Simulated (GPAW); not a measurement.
# SiRh (P2_13) in GPAW: single point with PBE

Aim: the single point of SiRh with PBE.

Everything below comes from runs of GPAW 26.7.0. Logs are shortened: lines on timing, memory, paths and dates and some standing lists are left out, and cuts for length are marked. The log counts tension as positive stress, the text compression.

### Step 1. The crystal as given

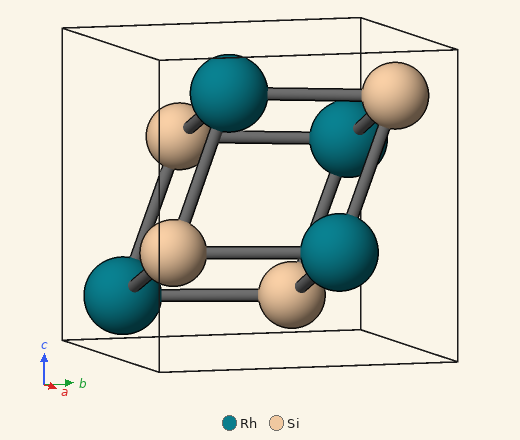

The structure, seen slightly off an axis (rhodium blue, silicon light orange).

The cell comes from a database or a generator and needn't be the stable form of this composition.

### Step 2. Single point, PBE

run.py

```python
from ase.dft.bandgap import bandgap
from ase.io import read, write
from ase.units import GPa
from gpaw import GPAW, PW

atoms = read('SiRh.cif')

calc = GPAW(mode=PW(500),
            xc='PBE',
            kpts={'size': (4, 4, 4), 'gamma': True},
            occupations={'name': 'fermi-dirac', 'width': 0.05},
            nbands=66,
            convergence={'density': 1e-05, 'energy': 1e-05},
            maxiter=80,
            txt='gpaw.txt')
atoms.calc = calc
energy = atoms.get_potential_energy()
forces = atoms.get_forces()
stress = atoms.get_stress()
calc.write('gs.gpw')
write('result.traj', atoms)
print(f'Energy: {energy:.6f} eV')
print('Forces (eV/A):')
print(forces.round(4))
print('Stress (GPa):', (stress / GPa).round(3))
print('Fermi level:', round(calc.get_fermi_level(), 4), 'eV')
print(f'Gap: {bandgap(calc)[0]:.4f} eV, direct: {bandgap(calc, direct=True)[0]:.4f} eV')
```

SiRh.cif

```cif
data_SiRh
_cell_length_a 4.68607869
_cell_length_b 4.68607869
_cell_length_c 4.68607869
_cell_angle_alpha 90.00000000
_cell_angle_beta 90.00000000
_cell_angle_gamma 90.00000000
_space_group_name_H-M_alt 'P2_13'
_space_group_name_Hall 'P 2ac 2ab 3'
_space_group_IT_number 198
loop_
_space_group_symop_operation_xyz
'x,y,z'
'-x+1/2,-y,z+1/2'
'x+1/2,-y+1/2,-z'
'-x,y+1/2,-z+1/2'
'z,x,y'
'z+1/2,-x+1/2,-y'
'-z,x+1/2,-y+1/2'
'-z+1/2,-x,y+1/2'
'y,z,x'
'-y,z+1/2,-x+1/2'
'-y+1/2,-z,x+1/2'
'y+1/2,-z+1/2,-x'
loop_
_atom_site_label
_atom_site_type_symbol
_atom_site_symmetry_multiplicity
_atom_site_Wyckoff_symbol
_atom_site_fract_x
_atom_site_fract_y
_atom_site_fract_z
_atom_site_occupancy
Rh1 Rh 4 a 0.1532927300 0.1532927300 0.1532927300 1
Si1 Si 4 a 0.8419011200 0.8419011200 0.8419011200 1
```

Potentials or basis: GPAW PAW data sets (gpaw-data 1.2.1), pw.

The run is started by

```
$ OMP_NUM_THREADS=1 python run.py
```

gpaw.txt:

```text
__  _  _
 | _ |_)|_||  |
 |__||  | ||/\| - 26.7.0

Input parameters:
  mode=PW(ecut=500.0),
  convergence={'density': 1e-05, 'energy': 1e-05},
  kpts=MonkhorstPack(size=(4, 4, 4), gamma=True),
  maxiter=80,
  nbands=66,
  occupations=Occupations(name='fermi-dirac', width=0.05),
  xc=XC(name='PBE')

Diagonalizing LCAO Hamiltonian
Converting LCAO to pw mode
    .-----------.
   /|         Si|
  / |           |
 *  |   RhRh    |
 |  Si          |
 |  |        Rh |
 |  .--SiSi-----.
 | /           /
 |/Rh         /
 *-----------*

Atoms  # Å, Bohr magnetons
|   | symbol |        x |        y |        z |    initial magnetic moments |
|---|--------|----------|----------|----------|-----------------------------|
| 0 |     Rh | 0.718342 | 0.718342 | 0.718342 | ( 0.0000,  0.0000,  0.0000) |
| 1 |     Rh | 1.624698 | 3.967737 | 3.061381 | ( 0.0000,  0.0000,  0.0000) |
| 2 |     Rh | 3.061381 | 1.624698 | 3.967737 | ( 0.0000,  0.0000,  0.0000) |
| 3 |     Rh | 3.967737 | 3.061381 | 1.624698 | ( 0.0000,  0.0000,  0.0000) |
| 4 |     Si | 3.945215 | 3.945215 | 3.945215 | ( 0.0000,  0.0000,  0.0000) |
| 5 |     Si | 3.083903 | 0.740864 | 1.602176 | ( 0.0000,  0.0000,  0.0000) |
| 6 |     Si | 1.602176 | 3.083903 | 0.740864 | ( 0.0000,  0.0000,  0.0000) |
| 7 |     Si | 0.740864 | 1.602176 | 3.083903 | ( 0.0000,  0.0000,  0.0000) |

Unit cell  # Å
| periodic |        x |        y |        z |  lengths |    angles |
|----------|----------|----------|----------|----------|-----------|
|      yes | 4.686079 | 0.000000 | 0.000000 | 4.686079 | 90.000000 |
|      yes | 0.000000 | 4.686079 | 0.000000 | 4.686079 | 90.000000 |
|      yes | 0.000000 | 0.000000 | 4.686079 | 4.686079 | 90.000000 |

Number of symmetries: 3
Symmetry operations  # r_c * U_cc + t_c -> r_c
|   | kind |            matrix            |
|---|------|------------------------------|
| 0 |  E   |  1, 0, 0,  0, 1, 0,  0, 0, 1 |
| 1 |  C3  |  0, 1, 0,  0, 0, 1,  1, 0, 0 |
| 2 |  C3  |  0, 0, 1,  1, 0, 0,  0, 1, 0 |

BZ-sampling:
  Number of BZ points: 64
  Number of IBZ points: 14

  Monkhorst-Pack size: [4, 4, 4]
  Monkhorst-Pack shift: [0.125, 0.125, 0.125]

K-points  # in reciprocal-cell coordinates
|     |                                coordinates |     weight |
|-----|--------------------------------------------|------------|
|   0 | (  0.00000000,   0.00000000,   0.00000000) | 0.01562500 |
|   1 | (  0.25000000,   0.00000000,  -0.25000000) | 0.09375000 |
|   2 | (  0.25000000,   0.00000000,   0.00000000) | 0.09375000 |
|   3 | (  0.25000000,   0.25000000,  -0.25000000) | 0.09375000 |
|   4 | (  0.25000000,   0.25000000,   0.00000000) | 0.09375000 |
|   5 | (  0.25000000,   0.25000000,   0.25000000) | 0.03125000 |
|   6 | (  0.50000000,   0.00000000,   0.00000000) | 0.04687500 |
|   7 | (  0.50000000,   0.00000000,   0.25000000) | 0.09375000 |
|   8 | (  0.50000000,   0.25000000,  -0.25000000) | 0.09375000 |
|   9 | (  0.50000000,   0.25000000,   0.00000000) | 0.09375000 |
| ... |                                            |            |
|  13 | (  0.50000000,   0.50000000,   0.50000000) | 0.01562500 |

Plane wave coefficients: 2624
Cutoff: 500.0 eV

Spin-components: 1 (collinear spins)
Bands:           66
Projectors:      44
Spin-degeneracy: 2
Datatype:        complex128

Parallelization:
  kpt:    1
  domain: 1
  band:   1

Density:
  Valence electrons: 76.0
  Components: 1
  Grid points: [25 25 25]
  Charge: 0.0  # |e|

Potential:
  Grid points: [25 25 25]

species:
  Rh:
    name:    Rhodium
    Z:       45.0
    valence: 15
    core:    30
    charge:  0.0  # [|e|]
    compensation charges:
      type: gauss
      rc: 0.38  # [Å]
      lmax: 2
    cutoffs:
      filter: 2.48  # [Å]
      core: 2.35  # [Å]
    projectors
    | kind |    occ | energy [eV] | rcut [Å] |
    |------|--------|-------------|----------|
    |   5s |  1.000 |      -4.297 |    1.270 |
    |   4p |  6.000 |     -50.429 |    1.381 |
    |   5p |  0.000 |      -0.852 |    1.381 |
    |   4d |  8.000 |      -5.942 |    1.244 |
    |    s |        |      22.915 |    1.270 |
    |    d |        |      21.270 |    1.244 |

    Using partial waves for Rh as LCAO basis

  Si:
    name:    Silicon
    Z:       14.0
    valence: 4
    core:    10
    charge:  0.0  # [|e|]
    compensation charges:
      type: gauss
      rc: 0.33  # [Å]
      lmax: 2
    cutoffs:
      filter: 1.86  # [Å]
      core: 2.06  # [Å]
    projectors
    | kind |    occ | energy [eV] | rcut [Å] |
    |------|--------|-------------|----------|
    |   3s |  2.000 |     -10.812 |    1.058 |
    |   3p |  2.000 |      -4.081 |    1.058 |
    |    s |        |      16.399 |    1.058 |
    |    p |        |      23.130 |    1.058 |
    |    d |        |       0.000 |    1.058 |

    Using partial waves for Si as LCAO basis

Reference energy: -552083.965002  # eV

eigensolver:
  PPCG
  Converge bands: occupied
  niter=2

density mixing:
  MSR1-Mixer
  Pratt-step length: 0.05
  Maximum mixing coefficient: 0.75
  Old densities: 10
  SVD Regularization: 0.005
  Good broyden scale: 1.0
  Trust region scale: 1.0
  Backstep threshold: 4.0
  History deletion threshold: 6.0
  Fourier metric: weight=20.0, sigma=0.015

occupation numbers:
  Fermi-Dirac:
    width: 0.0500  # eV

poisson solver:
  ecut: 4000.0  # eV

xc functional:
  name: PBE with 2 nearest neighbor stencil

convergence criteria:
- Maximum integral of absolute [dens]ity change: 1e-05 electrons / valence electron
- Maximum [total energy] change in last 3 cyles: 1e-05 eV / valence electron
- Maximum integral of absolute [eigenst]ate change: 4e-08 eV^2 / valence electron
maximum number of iterations: 80

SCF iterations
|iter     | |      energy | eigst |  dens |
|---------|-|-------------|-------|-------|
|iter:   1| |  -58.370168 | +0.65 |       |
|iter:   2| |  -58.435374 | -1.22 | -1.13 |
|iter:   3| |  -80.637206 | -0.18 | -1.14 |
|iter:   4| |  -57.783252 | -0.68 | -0.68 |
|iter:   5| |  -56.801937 | -1.60 | -1.36 |
|iter:   6| |  -56.832852 | -2.71 | -2.18 |
|iter:   7| |  -56.781859 | -3.23 | -2.09 |
|iter:   8| |  -56.782908 | -3.94 | -2.67 |
|iter:   9| |  -56.782918 | -4.90 | -3.26 |
|iter:  10| |  -56.782926c| -5.84 | -4.08 |
|iter:  11| |  -56.782927c| -6.61 | -4.31 |
|iter:  12| |  -56.782928c| -7.27 | -4.73 |
|iter:  13| |  -56.782928c| -7.55c| -5.49c|

Converged in 13 steps
Energy contributions relative to reference atoms: (reference = -552083.965002)

Energy contributions:
  Kinetic:          31.293555
  Coulomb:         -30.268875
  Zero:             -0.274459
  External:          0.000000
  Xc:              -57.528531
  Entropy:          -0.009237
  Spinorbit:         0.000000
  ----------------------------
  Free energy:     -56.787546
  Extrapolated:    -56.782928

dipole moment: (-0.000013, -0.000013, -0.000013)  # |e|*Ang

Fermi level: 12.044
Eigenvalues  # (at kpt = [0.000, 0.000, 0.000])
| band index |      eig [eV] | occ [0-2] |
|------------|---------------|-----------|
|          0 |       -34.817 |     2.000 |
|        ... |               |           |
|         28 |         9.190 |     2.000 |
|         29 |         9.190 |     2.000 |
|         30 |         9.190 |     2.000 |
|         31 |        10.556 |     2.000 |
|         32 |        10.556 |     2.000 |
|         33 |        10.577 |     2.000 |
[... 8 lines left out ...]
|         42 |        15.423 |     0.000 |
|         43 |        15.423 |     0.000 |
|        ... |               |           |
|         65 |        29.265 |     0.000 |

No gap
No difference between direct/indirect transitions

Forces  # eV/Ang
|        x |        y |        z |
|----------|----------|----------|
|  0.00406 |  0.00406 |  0.00406 |  # Rh   0
| -0.00416 | -0.00403 |  0.00411 |  # Rh   1
|  0.00411 | -0.00416 | -0.00403 |  # Rh   2
| -0.00403 |  0.00411 | -0.00416 |  # Rh   3
|  0.02374 |  0.02374 |  0.02374 |  # Si   4
| -0.02374 | -0.02371 |  0.02372 |  # Si   5
|  0.02372 | -0.02374 | -0.02371 |  # Si   6
| -0.02371 |  0.02372 | -0.02374 |  # Si   7

Stress tensor  # eV/Ang^3
|         x |         y |         z |
|-----------|-----------|-----------|
| -0.045587 | -0.000000 | -0.000000 |
| -0.000000 | -0.045587 | -0.000000 |
| -0.000000 | -0.000000 | -0.045587 |

# Writing to gs.gpw (mode='')
```

stdout:

```text
Energy: -56.782928 eV
Forces (eV/A):
[[ 0.0041  0.0041  0.0041]
 [-0.0042 -0.004   0.0041]
 [ 0.0041 -0.0042 -0.004 ]
 [-0.004   0.0041 -0.0042]
 [ 0.0237  0.0237  0.0237]
 [-0.0237 -0.0237  0.0237]
 [ 0.0237 -0.0237 -0.0237]
 [-0.0237  0.0237 -0.0237]]
Stress (GPa): [-7.304 -7.304 -7.304 -0.    -0.    -0.   ]
Fermi level: 12.0444 eV
Gap: 0.0000 eV, direct: 0.0000 eV
```

It took 45 s on 1 thread of AMD EPYC 7B13 (Zen 3), shared host; peak memory 0.22 GiB.

Results:

| Quantity | Value |
| --- | --- |
| Free energy | -56.7875 eV |
| Pressure | 7.3 GPa |
| Largest force | 0.041 eV/Å |
| Band gap on the k mesh | none (metal or under the smearing width) |

Forces in eV/Å, atoms in the order of the input:
```
Rh   0.004  0.004  0.004
Rh  -0.004 -0.004  0.004
Rh   0.004 -0.004 -0.004
Rh  -0.004  0.004 -0.004
Si   0.024  0.024  0.024
Si  -0.024 -0.024  0.024
Si   0.024 -0.024 -0.024
Si  -0.024  0.024 -0.024
```

Levels at points of the mesh, in eV from the Fermi level:
```csv
k point,band 34,band 35,band 36,band 37,band 38,band 39,band 40,band 41,band 42,band 43
"(0.00, 0.00, 0.00)",-1.47,-1.47,-1.47,0.01,0.01,0.01,2.21,2.21,2.21,3.38
"(0.50, 0.00, 0.00)",-1.89,-1.16,-1.16,-0.76,-0.76,1.43,1.43,1.72,1.72,3.76
"(0.50, 0.50, 0.00)",-2.19,-1.75,-1.75,-0.06,-0.06,0.56,0.56,2.24,2.24,3.03
"(0.50, 0.50, 0.50)",-2.03,-2.03,-2.03,-0.52,-0.52,-0.52,-0.52,4.12,4.12,4.12
```

Caveat: the cutoff is short for stress and forces, so pressures can be off by a GPa or more.
